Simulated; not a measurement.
# Calculations on Al₂Ru

Part 1: Relaxation

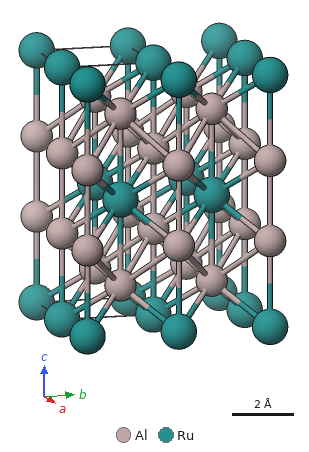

A crystal of Al2Ru (set up in I4/mmm), before the relaxation. The picture is a ball-and-stick view of the conventional cell (2 times the calculation's cell), repeated 2 × 2 × 1 with one cell outlined, seen slightly off an axis. Lengths and directions refer to the drawn axes.

Theory: DFT PBE, scalar-relativistic, plane waves, PAW.

Input
```yaml
crystal:
  lattice:
    - [-1.56042162, 1.56042162, 4.22180559]
    - [1.56042162, -1.56042162, 4.22180559]
    - [1.56042162, 1.56042162, -4.22180559]
  atoms:
    - { symbol: Al, position: [0.65920219, 0.65920219, 0.0] }
    - { symbol: Al, position: [0.34079781, 0.34079781, 0.0] }
    - { symbol: Ru, position: [0.0, 0.0, 0.0] }
basis:
  ecutwfc: 420
kpoints:
  mp_grid: { grid: [18, 18, 18] }
hamiltonian:
  xc: pbe
scf:
  occupations: { method: gaussian, width: 0.1 }
output:
  forces: true
  stress: true
  eigenvalues: true
relax:
  adjacent_minimum: "off"
  f_tol: 0.005
  max_steps: 80
  cell: { stress_tol: 0.05 }
```

Launched with:
```bash
dft run input.yaml --threads 1 --pin off --max-ram 2560MiB --backend cpu --events-out ev --progress --plain --runs-dir out
```

Question: Predict the outcome.

Answer: After 3 accepted moves (4 points after the start) the energy has fallen by 11.8 meV per cell of the calculation. Largest force component: 0.052 eV/Å at the start, 0.0039 eV/Å at the end. The pressure goes from 3.99 to 0.02 GPa. The SCF was repeated once at an unchanged geometry on a basis and grid sized afresh for the cell, which shifted the energy by 0.4 meV per cell of the calculation at most. The atoms keep their places relative to the cell (all moves are under 0.005 Å). The volume changes by +2.2 %, with a = b 3.121 → 3.150 Å (+0.9 %), c 8.444 → 8.474 Å (+0.4 %). Some distances before and after: Al1–Ru3 2.584 → 2.605 Å, Al1–Al2 2.687 → 2.706 Å, Al1–Ru3 (another image) 2.878 → 2.887 Å. The space group stays I4/mmm (No. 139). The run took 38 s on 1 thread of Intel(R) Xeon(R) 6975P-C (Granite Rapids) (shared host), peak memory 0.62 GiB.

The end point in the same view:

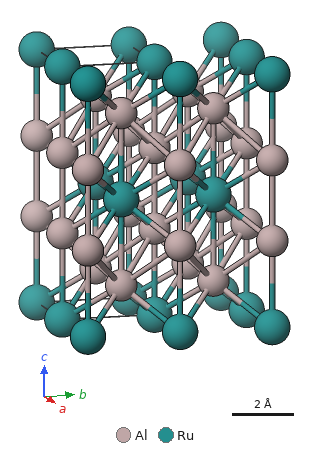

Part 2: Relaxation

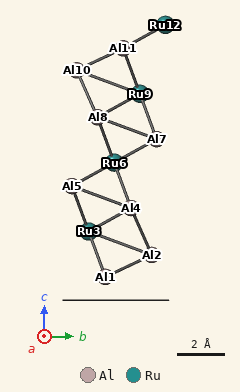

This is the input geometry for a relaxation of a slab of composition Al₂Ru (cut from the I4/mmm phase). Style: ball-and-stick. Shown: the 2 × 1 repeat of the cell, outlined in the plane, without the vacuum, along the a axis.

Case: (1 0 1) slab, atoms relaxed. The slab is the (1 0 1) face of Al2Ru.

These are results of DFT PBE, scalar-relativistic, plane waves, PAW, not measurements.

Input
```yaml
crystal:
  lattice:
    - [3.1497134217, 0.0, 0.0]
    - [-1.5748567108, 4.5204365555, 0.0]
    - [0.0, 0.0, 25.8038418447]
  atoms:
    - { symbol: Al, position: [0.7007023243, 0.4014046487, 0.2906543934] }
    - { symbol: Al, position: [0.4206704654, 0.8413409308, 0.3271207009] }
    - { symbol: Ru, position: [0.1213727897, 0.2427455795, 0.3660958413] }
    - { symbol: Al, position: [0.8220751141, 0.6441502281, 0.4050709818] }
    - { symbol: Al, position: [0.5420432551, 0.0840865103, 0.4415372893] }
    - { symbol: Ru, position: [0.2427455795, 0.4854911589, 0.4805124298] }
    - { symbol: Al, position: [0.9434479038, 0.8868958076, 0.5194875702] }
    - { symbol: Al, position: [0.6634160449, 0.3268320898, 0.5559538777] }
    - { symbol: Ru, position: [0.3641183692, 0.7282367384, 0.5949290182] }
    - { symbol: Al, position: [0.0648206935, 0.1296413871, 0.6339041587] }
    - { symbol: Al, position: [0.7847888346, 0.5695776692, 0.6703704661] }
    - { symbol: Ru, position: [0.4854911589, 0.9709823179, 0.7093456066] }
basis:
  ecutwfc: 420
kpoints:
  mp_grid: { grid: [12, 8, 1] }
hamiltonian:
  xc: pbe
scf:
  occupations: { method: gaussian, width: 0.1 }
output:
  forces: true
  eigenvalues: true
  write_density: true
  write_potential: true
  elf: true
  volumetric_format: npy
relax:
  adjacent_minimum: "off"
  f_tol: 0.02
  max_steps: 60
efield:
  axis: 3
  dipole_correction: true
  ramp_width: 0.04
```

Command:
```bash
dft run input.yaml --threads 1 --pin off --max-ram 2560MiB --backend cpu --events-out ev --progress --plain --runs-dir out
```

Question: What does the optimiser find from here?

Answer: The atom that moves furthest relative to the layer's centre is Ru12 (0.20 Å at 30° to the normal (−c side)). Largest moves by element: Ru 0.20 Å, Al 0.15 Å. The cell doesn't change. Some distances before and after: Al11–Ru12 2.887 → 2.689 Å, Al2–Ru3 2.887 → 3.047 Å, Al10–Ru12 2.605 → 2.456 Å, Ru9–Al11 2.605 → 2.725 Å. Bond angles that change, for instance: Al11–Ru12–Al11 121.2° → 130.8°, Al10–Ru12–Al11 105.6° → 112.8°, Al2–Al1–Ru3 107.1° → 114.2°. The energy falls by 0.345 eV per cell of the calculation in 4 accepted moves (5 points after the start). The largest force component goes from 2 to 0.013 eV/Å. 1 step only repeated the SCF at the same geometry. The run took 6.2 min on 1 thread of Intel(R) Xeon(R) 6975P-C (Granite Rapids), with other jobs on the host, peak memory 1 GiB.

History of the run:

```tsv
step	E − E(0), meV/atom	largest force component, eV/Å	note
0	0.00	1.9903	
1	-24.48	0.6433	
2	-27.79	0.1629	
3	-28.50	0.1129	
4	-28.74	0.0131	
5	-28.74	0.0131	same geometry, SCF repeated
```

After the run, drawn alike:

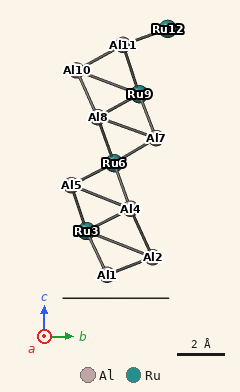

Part 3: A change

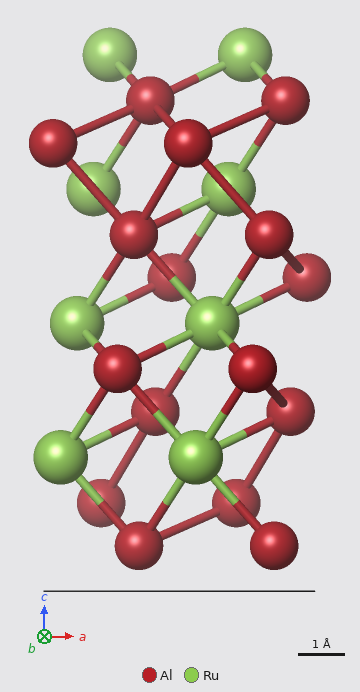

The starting point is a (1 0 1) slab of Al₂Ru as cut from the relaxed bulk. A ball-and-stick model of the 2 × 1 repeat of the cell, outlined in the plane, without the vacuum, seen along the b axis.

Level of theory: DFT PBE, scalar-relativistic, plane waves, PAW. Settings: plane-wave cutoff 420 eV; occupations gaussian; smearing width 0.1 eV; no spin polarisation. The k-mesh is chosen for each cell (12×8×12, 12×8×1).

The variant: The atoms of the slab are relaxed at the bulk's in-plane cell.

Predict the response.

Answer. The surface energy (mean of the two faces) falls from 2.91 to 2.71 J/m². The top spacing, between the Ru and Al planes, goes from 1.01 to 0.68 Å (−32.1 %), the bottom one (Al to Al) from 0.94 to 0.75 Å (−19.9 %). The lattice vectors keep their values. The atom that moves furthest relative to the layer's centre is a Ru atom (0.20 Å at 30° to the normal (−c side)). Largest moves by element: Ru 0.20 Å, Al 0.15 Å. Some distances before and after: Al–Ru 2.887 → 2.689 to 3.047 Å, Al–Ru 2.605 → 2.456 to 2.727 Å, Al–Al 2.705 → 2.614 to 2.776 Å.

The changed structure in the same view:

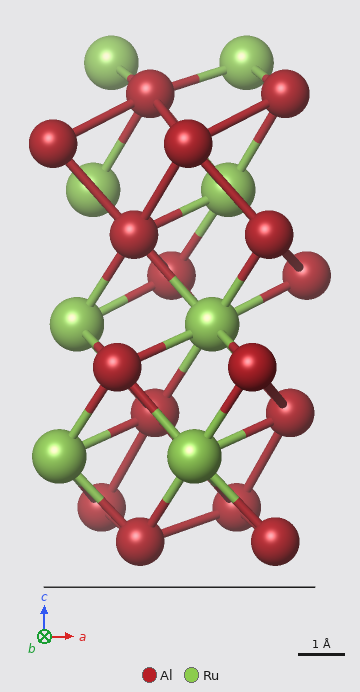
